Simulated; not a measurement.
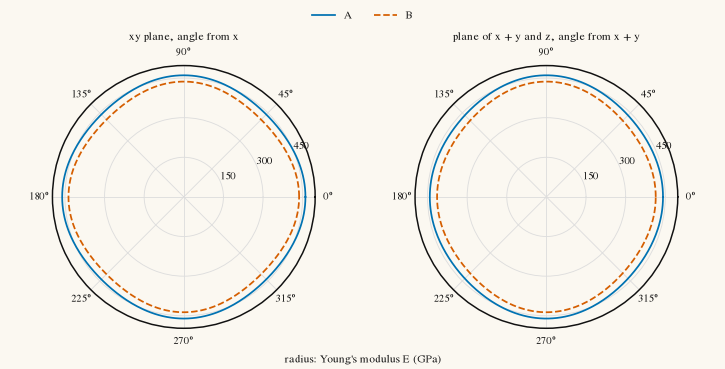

The figure compares two calculations of the directional Young's modulus. The first is for W, space group Im-3m (No. 229).

Cell as given: a = 2.734 Å, b = 2.734 Å, c = 2.734 Å, α = 109.47°, β = 109.47°, γ = 109.47°; 1 atom.

How it was computed, with an electronic-structure code: elastic stress-strain coefficients at zero temperature from small strains of the given cell, Voigt order xx yy zz yz xz xy, Cartesian axes of the cell vectors; plane waves with PAW datasets, Γ-centred k mesh. Level: PBE, no spin polarisation.

wave cutoff 420 eV; k mesh 20×20×20; occupations Fermi–Dirac; smearing width 0.15 eV; ions relaxed; strain amplitude 0.005.

In the second, the cell is compressed by 2.0 % in volume, to 15.42 Å³/atom.

Question: Which of A and B is the second calculation, and what did the change do?

Answer: A. The bulk modulus rises from 335.8 to 363.7 GPa (+8.3 %), the shear modulus rises from 161.9 to 171.8 GPa (+6.1 %), the least Young's modulus over all directions rises from 406.8 to 435.4 GPa (+7.0 %) and the largest rises from 436.6 to 460.4 GPa (+5.5 %). The shift of the bulk modulus amounts to a pressure derivative K′ = −d ln K/d ln V of 3.99.

For both, limits of the calculation: metal sensitive to the k mesh.

Cost: two timed runs behind this (PBE elastic-constant) took 78 s of wall time each, on one thread of Arm Neoverse V1. Launch command: `dft run input.yaml --threads 1 --pin off --max-ram 3072MiB --backend cpu --events-out ev --progress --plain --runs-dir out`. The hosts were shared with other jobs. The program was a development build.
